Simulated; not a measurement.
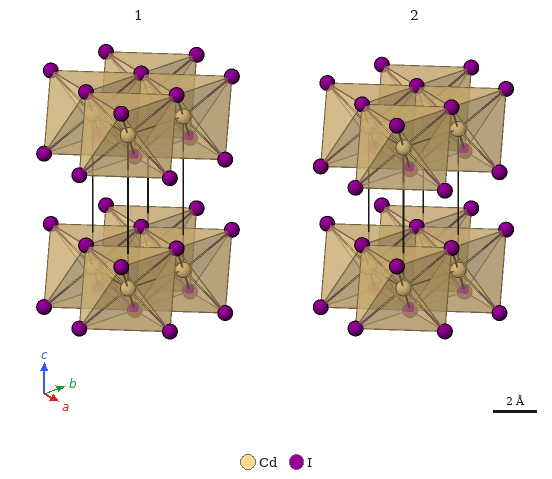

Two geometries of solid CdI₂ (built on the CdI2-type type) (coarse preliminary run), drawn at one scale. One is the start of a relaxation, the other its converged end. A polyhedral model of the cell of the calculation, seen slightly off an axis.

These are results of an electronic-structure code, DFT PBE, scalar-relativistic, plane waves, PAW, not measurements. (plane-wave cutoff 420 eV; k-point mesh 6 × 6 × 4; occupations gaussian; smearing width 0.05 eV; no spin polarisation; cell and atoms relaxed; force threshold 0.03 eV/Å; at most 60 steps)

Question: Which of the two is the end point?

Answer: Structure 1 is the relaxed one. The largest moves relative to the cell, 0.17 Å, are those of I atoms. Cd stays in place. Cell: a = b 4.275 → 4.330 Å (+1.3 %), c 6.910 → 7.530 Å (+9.0 %). Volume +11.8 %. Near-neighbour distances that change, for instance: Cd–I 3.010 → 3.030 Å. The space group stays P-3m1 (No. 164). Over 5 accepted moves (6 points after the start) the energy falls by 12.3 meV per atom. The largest force component goes from 0.0026 to 0.024 eV/Å. Pressure: 1.07 GPa at the start and 0.13 GPa at the end. The SCF was repeated once at an unchanged geometry on a basis and grid sized afresh for the cell, which shifted the energy by 0.6 meV per atom at most. The run took 5.8 s on 4 threads of AMD EPYC 9R45 96-Core Processor (Zen 5), with other jobs on the host, peak memory 0.55 GiB.

Limits of the set-up: without a dispersion correction the spacing of layers or molecules that only dispersion holds together is unreliable.
